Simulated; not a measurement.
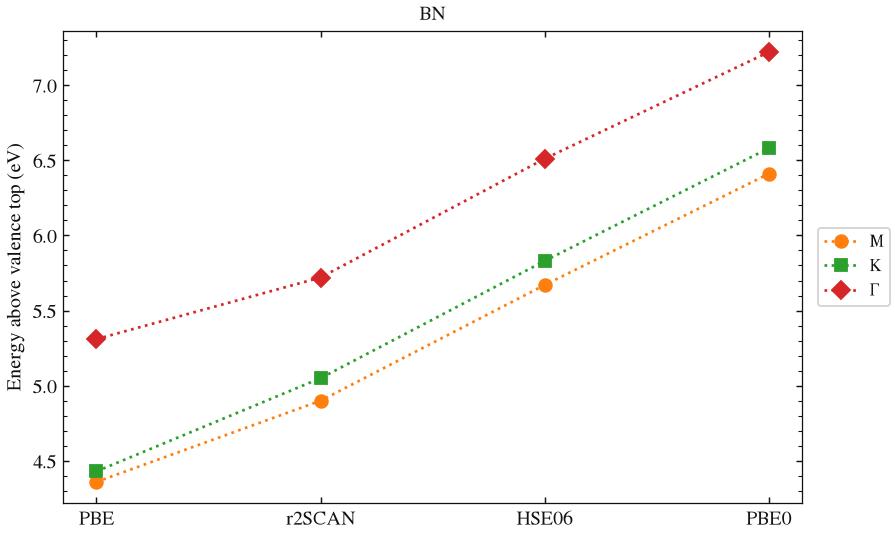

Lowest conduction level at each named k point, counted from the valence-band top at H, by several methods on one cell of BN, space group P-6m2, 4 atoms in the cell, relaxed with r2SCAN+rVV10; a = 2.500 Å, c = 6.505 Å (hexagonal axes). All runs are without spin-orbit coupling and carry no moments. The cell is at 5 GPa in PBE.

| method | program | M (eV) | K (eV) | Γ (eV) |
| --- | --- | --- | --- | --- |
| PBE | unnamed code | 4.36 | 4.43 | 5.31 |
| r2SCAN | unnamed code | 4.90 | 5.05 | 5.72 |
| HSE06 | unnamed code | 5.67 | 5.83 | 6.51 |
| PBE0 | unnamed code | 6.41 | 6.58 | 7.22 |

Question: Estimate the G0W0@PBE values. It was run as: PBE, built-in PAW set, 6×6×2 k mesh, 420 eV cutoff, fixed occupations, G0W0 with empty bands 105, screening cutoff 120 eV and frequency treatment contour deformation.

Answer: It starts from PBE, whose row gives 4.36 eV at M. G0W0@PBE gives 5.89 eV at M, 6.00 eV at K and 6.40 eV at Γ, which is +1.53 eV from PBE at M.

Question: Does G0W0@PBE shift these levels rigidly from PBE?

Answer: The shifts are +1.53 eV at M, +1.57 eV at K and +1.09 eV at Γ, and at points that aren't plotted +1.45 eV (A), +1.54 eV (L) and +1.60 eV (H): over the named points that both runs hold, a spread of 0.51 eV on a mean of 1.46 eV, so one shift doesn't describe them. Over all 10 corrected points, named or not, the shifts from that run's own start go from +1.09 to +1.66 eV.

Question: How do the methods rank at M?

Answer: From low to high: PBE 4.36, r2SCAN 4.90, HSE06 5.67, G0W0@PBE 5.89, PBE0 6.41 eV.

Settings. PBE: built-in PAW set, 12×12×4 k mesh, 420 eV cutoff, Fermi-Dirac smearing of 0.02 eV. r2SCAN: built-in PAW set, 12×12×4 k mesh, 500 eV cutoff, fixed occupations. HSE06: built-in PAW set, 9×9×4 k mesh, 420 eV cutoff, fixed occupations. PBE0: built-in PAW set, 9×9×4 k mesh, 420 eV cutoff, fixed occupations.

These are five of the 8 methods that were run on this cell. The usual form of BN is layered hexagonal. r2SCAN, HSE06 and PBE0: the PAW data sets were made with another functional. LDA, GGA and most meta-GGA functionals understate gaps. G0W0@PBE: the k mesh is coarse, so the values aren't converged. The GW values are at finite bands, cutoffs and mesh, short of the basis limit.

Cost: 5 timed runs behind this (inputs of 4 atoms) took 4.6 s to 2.1 min of wall time each (median 28 s), on 2 threads (processor not recorded). For example: PBE band structure, 4.6 s; r2SCAN single point, 6.8 s; HSE06 single point, 2.1 min; PBE0 single point, 2.1 min. Launch command: `dft run input.yaml --threads 2 --pin off --max-ram 2211MiB --backend cpu --events-out ev --progress --plain --runs-dir out`. This isn't a like-for-like benchmark. The program was a development build.
